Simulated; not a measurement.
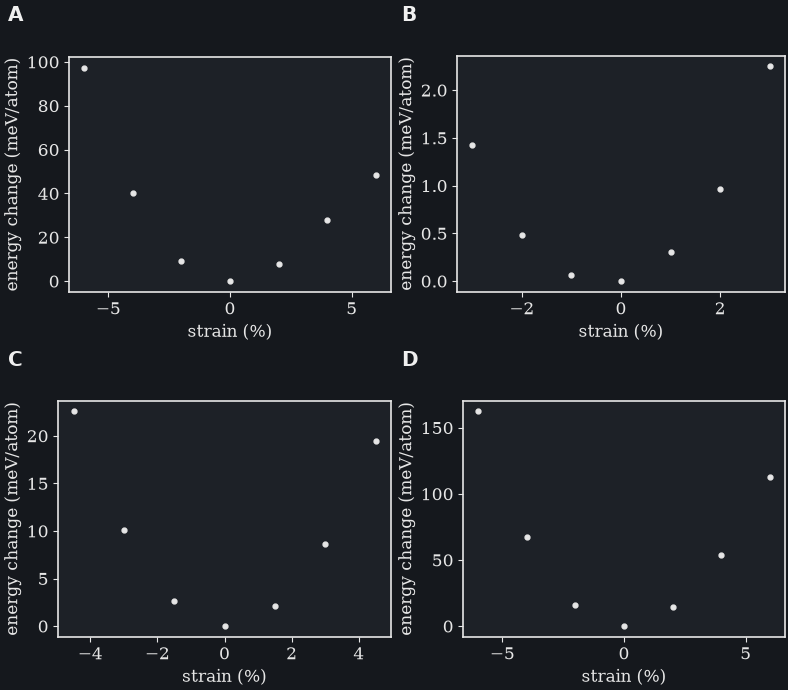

Each panel shows the energy change against strain for one of these solids: Ca₃GeN, Pm-3m (No. 221), 22.0 Å³/atom, strain kind isotropic; Ga₂Pt, Fm-3m (No. 225), 17.4 Å³/atom, strain kind uniaxial c; Ti₂Cd, I4/mmm (No. 139), 18.2 Å³/atom, strain kind biaxial ab; Zr₂Au, I4/mmm (No. 139), 21.1 Å³/atom, strain kind clamped c.

How it was computed, with an electronic-structure code: energy, stress and cell of a relaxed crystal along a series of strains, atoms and what the cell freedom names relaxed within the symmetry; stress is positive in compression; plane waves with PAW datasets, Γ-centred k mesh; energies extrapolated to zero smearing. Level: r2SCAN, no spin polarisation.

Q: Match the panels to the solids.

A: A is Ti₂Cd (energy change from 0.00 meV/atom to 97.38 meV/atom); B is Ga₂Pt (energy change from 0.00 meV/atom to 2.25 meV/atom); C is Zr₂Au (energy change from 0.00 meV/atom to 22.58 meV/atom); D is Ca₃GeN (energy change from 0 meV/atom to 162 meV/atom).

For Ca₃GeN, limits of the calculation: no spin polarisation, a magnetic state may lie lower; odd electron count without spin.

For Ga₂Pt, limits of the calculation: given cell holds a small stress on this mesh.

For Ti₂Cd, limits of the calculation: stress is not monotonic along the series.

For Zr₂Au, limits of the calculation: given cell holds a small stress on this mesh.

Wall time of the runs: r2SCAN single point (10 runs, 5 to 6 atoms), 13 to 83 s each; r2SCAN cell relaxation (12 runs, 6 atoms), 52 s to 2.6 min each; r2SCAN relaxation (6 runs, 6 atoms), 64 s to 2.4 min each. They ran on one thread of various AMD EPYC, Arm Neoverse and Intel Xeon processors. Each time covers all that its run computed. The hosts were shared with other jobs. The program was a development build.
